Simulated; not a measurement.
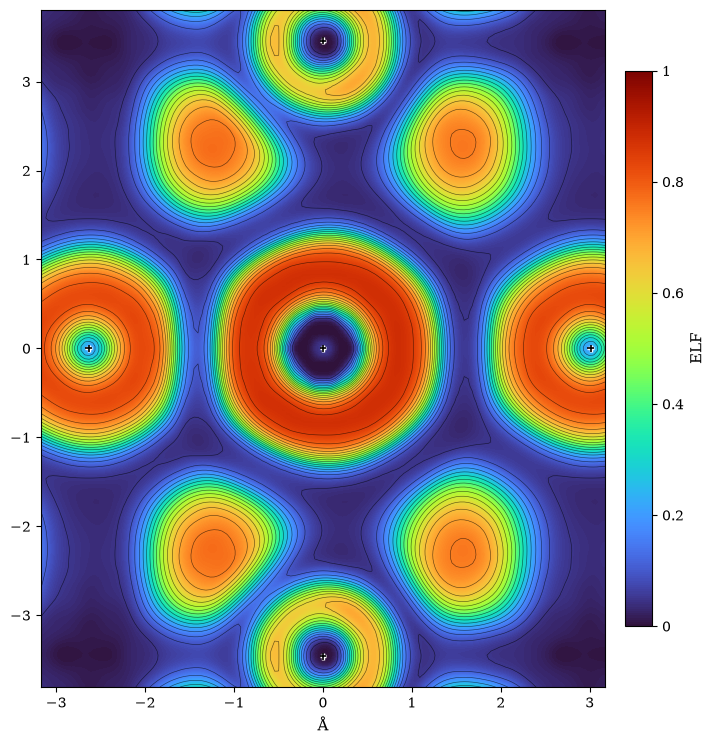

The electron localisation function on a plane through atoms (crosses mark nuclei in the plane).

All numbers below come from an electronic-structure code, DFT r2SCAN, scalar-relativistic, plane waves, PAW.

Candidates:
A. BaTiO₃, a = 3.99 Å, b = 5.65 Å, c = 5.65 Å, α = 90.00°, β = 90.00°, γ = 90.00°. Space group Amm2; changed on purpose from its base cell (all O atoms moved +0.188 Å, as atom 3 along Cartesian [1 -1 0]); not relaxed (largest force 0.6 eV/Å); computed pressure about 3 GPa in this cell; computed without spin polarisation.
B. AlN, a = 2.88 Å, b = 2.99 Å, c = 3.10 Å, α = 92.21°, β = 115.67°, γ = 116.08°. Space group P1; a cell that goes back to a database of computed crystals (as listed there, or changed since), not necessarily the ambient phase; not relaxed (largest force 1.5 eV/Å); computed pressure about 6 GPa in this cell.

### Which candidate gave the map?

Candidate A: BaTiO₃ on the (110) plane of the conventional cell, which holds Ba, Ti and O. Ba–O (2.64 Å): the ELF is about 0.15 at the midpoint: a largely ionic contact.

Cost: of two timed runs behind this (r2SCAN single point; inputs of 2 to 5 atoms), the shorter needed 12 s of wall time and the longer 33 s, on one thread of Intel Xeon 6975P-C (Granite Rapids). The hosts were shared, and the program was a development build.
